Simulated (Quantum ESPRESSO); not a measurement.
## Energy of Sb along an even scaling of the cell

System: Sb (R-3m, 2 atoms in the cell).
Method: Kohn-Sham DFT of a periodic cell, PBEsol, GBRV 1.5 PBEsol, no spin polarisation (Quantum ESPRESSO 7.5).

The 7 runs differ only in the geometry, by an even scaling of the cell at fixed fractional positions. The structure derives from an entry of the Crystallography Open Database.

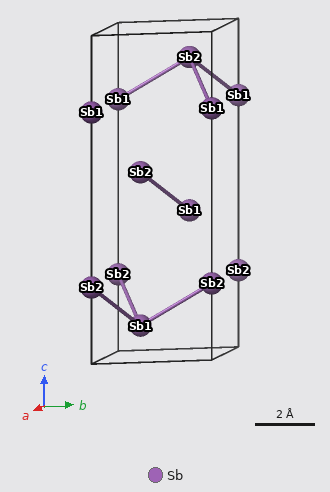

Figure 1. The structure of run 4 (ball-and-stick view of the cell 3 times as large as that of the calculation, set on its symmetry axes, seen slightly off an axis; atoms are numbered from 1 in the order of the input). An atom can appear more than once, as a periodic image.

**The input of run 4**
```
&CONTROL
  calculation = 'scf'
  prefix = 'pwscf'
  outdir = './tmp'
  pseudo_dir = './pseudo'
  tprnfor = .true.
  tstress = .true.
  disk_io = 'low'
/
&SYSTEM
  ibrav = 0
  celldm(1) = 8
  nat = 2
  ntyp = 1
  ecutwfc = 45
  ecutrho = 360
  nbnd = 22
  occupations = 'smearing'
  smearing = 'fd'
  degauss = 0.00367493
/
&ELECTRONS
  conv_thr = 4d-10
  electron_maxstep = 120
  mixing_beta = 0.5
/
ATOMIC_SPECIES
Sb   121.7600 sb_pbesol_v1.4.uspp.F.UPF
CELL_PARAMETERS alat
  0.5088560022086   0.2937881498567   0.8876988470430
 -0.5088560022086   0.2937881498567   0.8876988470430
  0.0000000000000  -0.5875762997133   0.8876988470430
ATOMIC_POSITIONS crystal
Sb     0.7665100000    0.7665100000    0.7665100000
Sb     0.2334900000    0.2334900000    0.2334900000
K_POINTS automatic
8 8 8 0 0 0
```

**File pp_density.in of run 4**
```
&INPUTPP
  prefix = 'pwscf'
  outdir = './tmp'
  filplot = 'density.dat'
  plot_num = 0
/
&PLOT
  nfile = 1
  filepp(1) = 'density.dat'
  iflag = 3
  output_format = 6
  fileout = 'density.cube'
/
```

**File pp_potential.in of run 4**
```
&INPUTPP
  prefix = 'pwscf'
  outdir = './tmp'
  filplot = 'potential.dat'
  plot_num = 11
/
&PLOT
  nfile = 1
  filepp(1) = 'potential.dat'
  iflag = 3
  output_format = 6
  fileout = 'potential.cube'
/
```

Command:
```bash
OMP_NUM_THREADS=1 mpirun -n 2 pw.x -nk 2 -in pw.in > pw.out
OMP_NUM_THREADS=1 mpirun -n 1 pp.x -in pp_density.in > pp_density.out
OMP_NUM_THREADS=1 mpirun -n 1 pp.x -in pp_potential.in > pp_potential.out
```

Lattice vectors (Å) and fractional positions of run 4:
```
   2.154200    1.243728    3.758000
  -2.154200    1.243728    3.758000
   0.000000   -2.487456    3.758000
Sb  0.766510  0.766510  0.766510
Sb  0.233490  0.233490  0.233490
```

Run 5 has the same physical settings and fractional positions; its lattice vectors (Å) are:
```
   2.168467    1.251965    3.782888
  -2.168467    1.251965    3.782888
   0.000000   -2.503930    3.782888
```

**Results, with one run withheld**

```csv
run,volume per atom (Å³),"free energy per atom, from the lowest run given (meV)",pressure (GPa)
1,28.393,23.00,3.97
2,28.998,10.06,2.44
3,29.602,2.60,1.07
4,30.206,0.00,−0.15
5,30.810,?,?
6,31.414,7.45,−2.22
7,32.018,16.64,−3.09
```

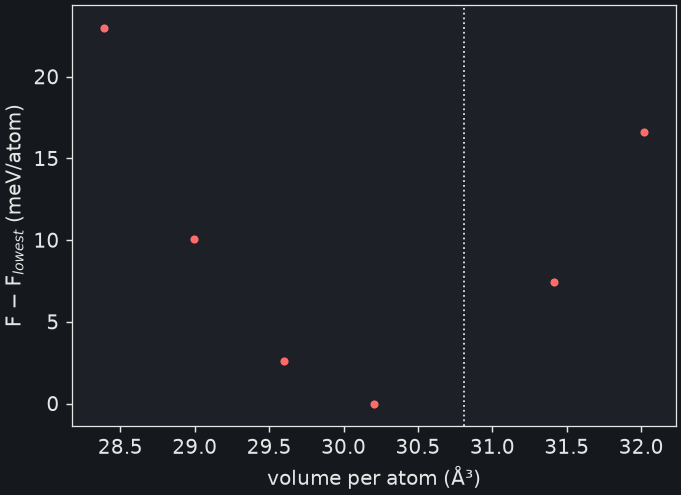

Figure 2. Free energy per atom of the runs given; the dotted line marks run 5.

What should run 5 give?

A cubic polynomial in V^(−2/3) (the Birch–Murnaghan form), fitted to the 6 runs given, misses them by under 0.01 meV per atom. With x = V^(−2/3) − 0.10344 Å⁻², it reads F = 0.21316 + 1019.4 x + 1.154e+06 x² + 2.754e+06 x³ (meV per atom). At run 5 it gives 1.77 meV per atom, and the run itself gives 1.78. The slope of the fit gives a pressure −dF/dV of −1.01 GPa there, and the run prints −1.24 GPa. The two needn't agree exactly: the fit is approximate, and the printed stress carries an error of its own. The fit has its minimum at 30.252 Å³ per atom, where V d²F/dV² gives 57.4 GPa. Cell shape and fractional positions are held, so this is the stiffness under even scaling; the relaxed bulk modulus wasn't computed.

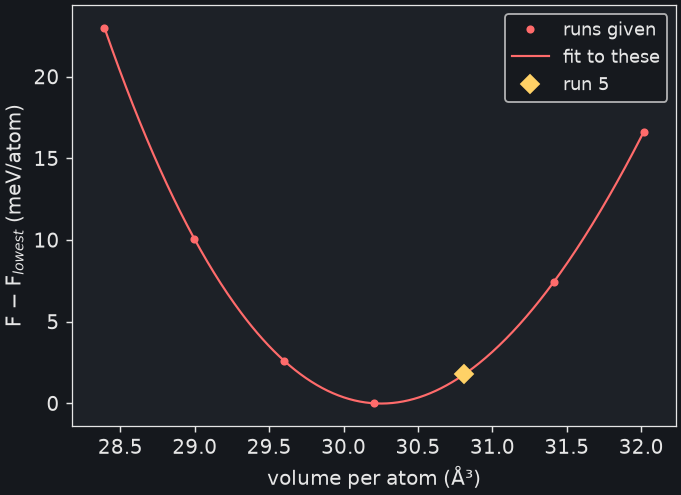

Figure 3. The fit and the withheld run.

**Some lines of the output (run 5)**
```
[...]
     unit-cell volume          =     415.8304 (a.u.)^3
     number of k points=    65  Fermi-Dirac smearing, width (Ry)=  0.0037
     total energy              =    -368.76916069 Ry
     total energy              =    -369.20015382 Ry
     total energy              =    -369.20152979 Ry
     total energy              =    -369.20166366 Ry
     total energy              =    -369.20167651 Ry
     total energy              =    -369.20167709 Ry
     total energy              =    -369.20167713 Ry
     the Fermi energy is     9.8369 ev
!    total energy              =    -369.20167713 Ry
     The total energy is F=E-TS. E is the sum of the following terms:
     Computing stress (Cartesian axis) and pressure
          total   stress  (Ry/bohr**3)                   (kbar)     P=      -12.40
```

Timing: 7 timed runs behind this (PBEsol single point; inputs of 2 atoms) took 22 to 29 s of wall time each (median 26 s), on 2 MPI ranks of Arm Neoverse V2. The hosts were shared with other jobs, which can slow a run.
